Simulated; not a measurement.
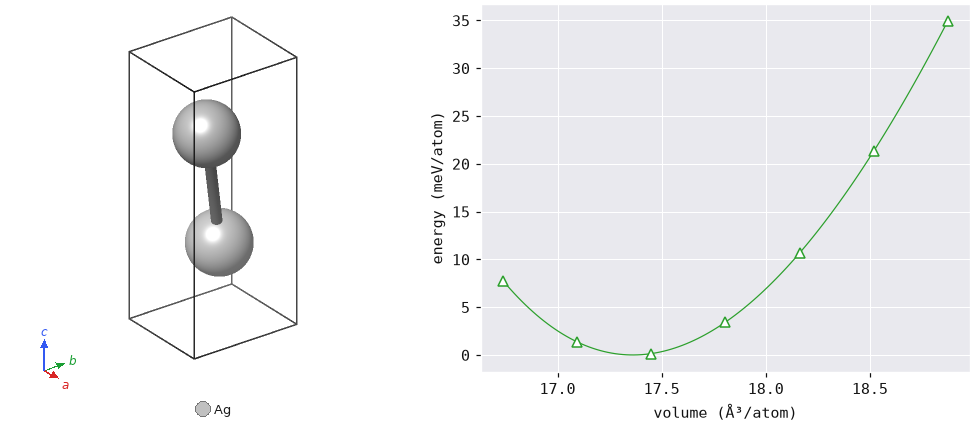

Plotted: energy against volume for Ag, space group P6_3/mmc (No. 194). The conventional cell is drawn beside the plot.

Starting cell:
```xyz
2
Lattice="2.9300 0.0000 0.0000 -1.4650 2.5375 0.0000 0.0000 0.0000 4.7900" Properties=species:S:1:pos:R:3 pbc="T T T"
Ag    1.4650    0.8458    3.5925
Ag    0.0000    1.6916    1.1975
```

Method: plane-wave DFT, no spin polarisation; energies at scaled volumes of the given cell, shape and fractions fixed, counted from the fit's minimum, third-order Birch-Murnaghan fit. Level: r2SCAN.

| setting | value |
| --- | --- |
| k mesh | 10×10×6 |
| occupations | Fermi–Dirac |
| smearing width | 0.05 eV |
| potentials | built-in PAW |
| wave cutoff | 500 eV |
| density cutoff | 2000 eV |

This calculation gives: equilibrium volume 17.36 Å³/atom and bulk modulus 102 GPa.

Now the level changes from r2SCAN to HSE06. The second calculation uses wave cutoff 420.0 eV and k mesh 6×6×4. Predict the effect.

The equilibrium volume rises from 17.36 to 17.91 Å³/atom (+3.2 %) and the bulk modulus falls from 102 to 85 GPa (−17 %).

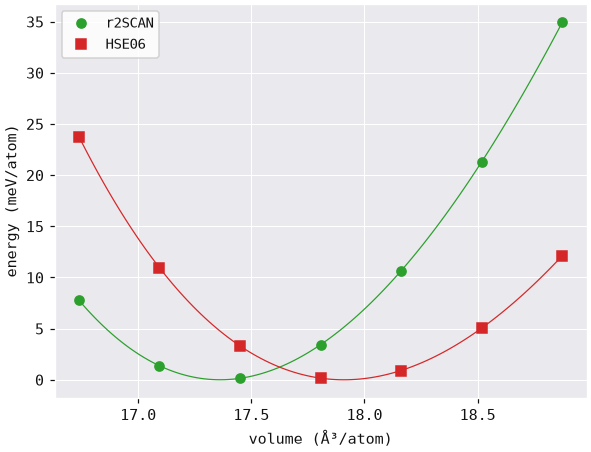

The two results together.

For r2SCAN, limits of the calculation: the atomic fractions, and in a volume scan the shape, are frozen while scaling, which makes layered, chain and framework solids too stiff.

For HSE06, limits of the calculation: coarse k mesh; the atomic fractions, and in a volume scan the shape, are frozen while scaling, which makes layered, chain and framework solids too stiff.

V0 and the bulk modulus come from third-order Birch–Murnaghan fits.

Wall-clock times with 2 atoms in the input: r2SCAN single point (7 runs), 4.7 to 6.5 s each on 2 threads; HSE06 single point (7 runs), 9.3 to 11 s each on one NVIDIA H100 GPU, with 2 threads; r2SCAN equation of state, 41 s on 2 threads; HSE06 equation of state, 73 s on 2 threads. They ran on 2 threads of AMD EPYC 7R13 (Zen 3) or Intel Xeon at 2.5 GHz (Skylake/Cascade Lake), plus one NVIDIA H100 GPU for 7 of the runs. The times give a sense of scale, and aren't a controlled comparison. The hosts were shared with other jobs. The program was a development build.
